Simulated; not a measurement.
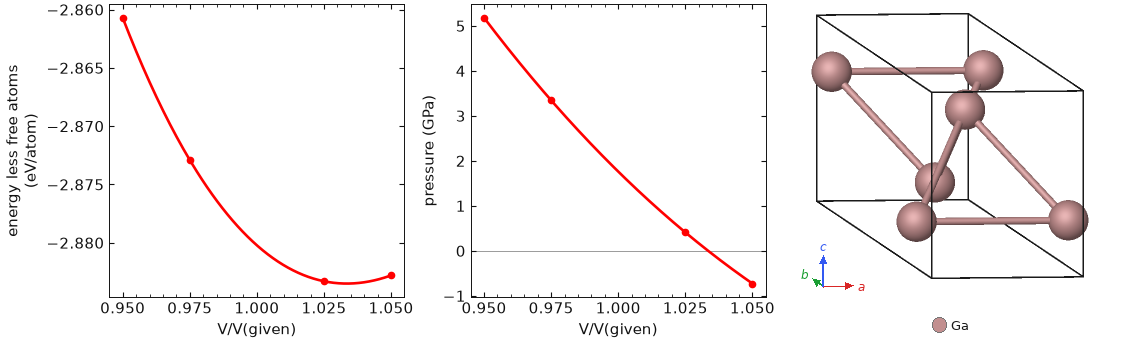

Figure. Energy less free atoms and pressure against V/V(given) for Ga, space group C2/c (No. 15). The conventional cell is drawn beside the plot.

V(given) is 18.54 Å³/atom.

The energy less free atoms is −2.8607 eV/atom at V/V(given) 0.950 and −2.8828 eV/atom at 1.050; the lowest computed point is at V/V(given) 1.025 (−2.8833 eV/atom). The pressure falls from 5.181 GPa at V/V(given) 0.950 to −0.727 GPa at 1.050, and changes sign near 1.034.

Method: periodic Kohn-Sham DFT of a crystal at fixed atoms, scaled to the stated factor times the given cell; pressure positive in compression, energy less spherical unpolarised free atoms. Level: PBE.

method all-electron LAPW; relativity scalar; k mesh 14×14×11; occupations Fermi–Dirac; smearing width 0.03 eV; basis error target 0.5 (meV/atom); nucleus Gaussian.

Cell as given: a = 4.257 Å, b = 4.257 Å, c = 3.332 Å, α = 90.66°, β = 90.66°, γ = 142.09°; 2 atoms.

Caveats: the atomic fractions, and in a volume scan the shape, are frozen while scaling, which makes layered, chain and framework solids too stiff.

Timing: 4 timed runs behind this (inputs of 2 atoms) took 63 to 66 s of wall time each, on one thread of Intel Xeon 6975P-C (Granite Rapids). Launch command: `dft run input.yaml --threads 1 --pin off --max-ram 3072MiB --backend cpu --events-out ev --progress --plain --runs-dir out`. The hosts were shared, so the times are rough. The program was a development build.
